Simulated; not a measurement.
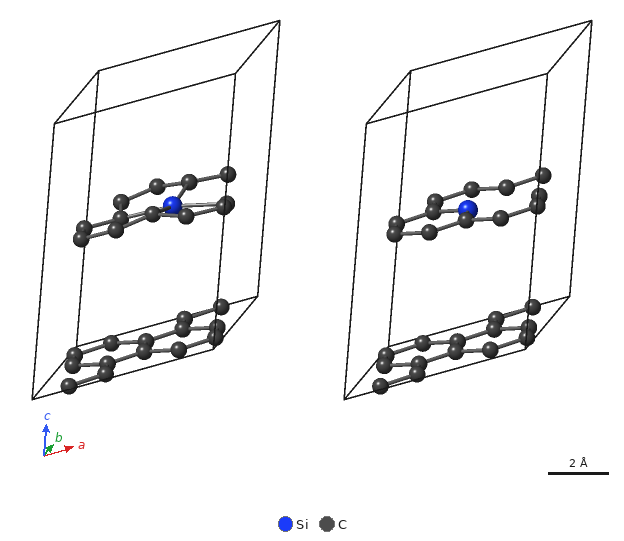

Two geometries of a defect cell of composition SiC$_{26}$, drawn at one scale. One is the start of a relaxation, the other its converged end. Style: ball-and-stick. Shown: the cell of the calculation, reduced to other axes (origin shifted), slightly off an axis. Lengths and directions refer to the drawn axes.

Method: DFT PBE, scalar-relativistic, plane waves, PAW. Settings: plane-wave cutoff 420 eV; k-point mesh 4 × 4 × 4; occupations gaussian; smearing width 0.1 eV; no spin polarisation; atoms relaxed in a fixed cell; force threshold 0.02 eV/Å; at most 60 steps.

### Which one is relaxed?

The left one is the relaxed one. Case: Si on a C site beside a C vacancy, charge +0, atoms relaxed. After 10 geometry steps the energy has fallen by 8.515 eV per cell of the calculation. Largest force component: 23 eV/Å at the start, 0.0079 eV/Å at the end. The atom that moves furthest is the Si atom (0.65 Å along [3 1 0]). Largest moves by element: Si 0.65 Å, C 0.26 Å. The cell stays as it was. Some distances before and after: C–Si 2.467 → 3.083 Å, C–Si 2.467 → 3.043 Å, C–Si 2.467 → 1.898 Å, C–Si 1.424 → 1.909 Å. New near contacts form: C–Si (2.47 → 1.90 Å), C–Si (2.47 → 1.91 Å). Bond angles that change, for instance: C–Si–C 120.0° → 86.8°, Si–C–C 120.0° → 101.9°, Si–C–C 120.0° → 105.3°. Cost: 6.1 min on 4 threads of Arm Neoverse V2 (shared host), peak memory 1.3 GiB.

Limits of the set-up: the periodic images lie only 6.5 Å apart, so the values are limited by the cell's size.
